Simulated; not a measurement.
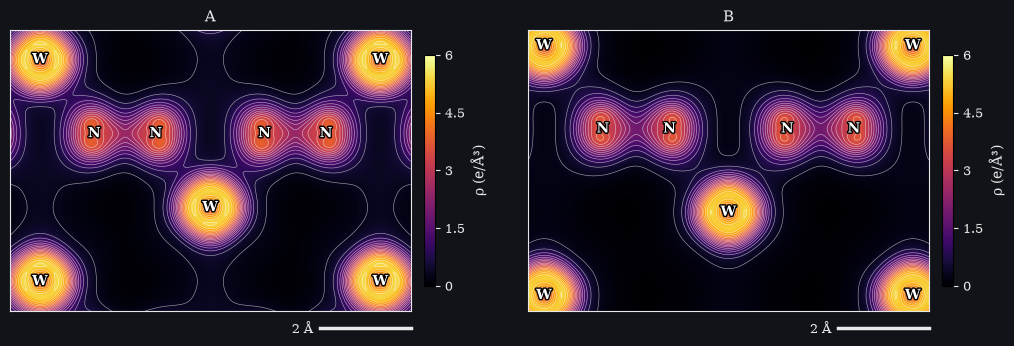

WN$_{2}$. The valence pseudo-density of two cells that differ in size and shape, on the (110) plane of each (indices in the axes of the calculation cell), at one length scale and on one colour scale; one has 8.5 and the other 11.7 Å³ an atom.

These are results of DFT PBE, scalar-relativistic, plane waves, PAW, not measurements.

Core electrons are frozen (PAW), and the valence fields are smoothed inside the atomic spheres.

The larger cell:

```xyz
6
Lattice="3.1655 0.0000 0.0000 -1.5827 2.7414 0.0000 0.0000 0.0000 8.0975" Properties=species:S:1:pos:R:3 pbc="T T T"
W     0.0000    1.8276    6.0731
W     1.5828    0.9138    2.0244
N     0.0000    0.0000    7.3659
N     0.0000    0.0000    0.7316
N     0.0000    0.0000    3.3171
N     0.0000    0.0000    4.7804
```

The smaller cell: a = 2.814 Å, b = 2.814 Å, c = 7.475 Å, α = 90.00°, β = 90.00°, γ = 120.00°.

### Which panel shows the smaller cell, and what does the compression change?

Panel A is the smaller cell, by 27 % in volume. From the larger cell to the smaller, W–N goes from 2.24 to 2.02 Å, and the density at its midpoint from 0.58 to 0.94 e/Å³; N–N goes from 1.46 to 1.35 Å, and the density at its midpoint from 1.9 to 2.5 e/Å³; the pressure goes from −43 to 58 GPa; the Kohn–Sham gap goes from 0.95 eV to 1.7 eV.

Timing: of two timed runs behind this (PBE single point; inputs of 6 atoms), the shorter took 3.7 s of wall time and the longer 4.4 s, on 2 threads of Intel Xeon Platinum 8259CL (Skylake/Cascade Lake). Launch command: `dft run input.yaml --threads 2 --pin off --max-ram 5120MiB --backend cpu --events-out ev --progress --plain --runs-dir out`. The hosts were shared with other jobs. The program was a development build.
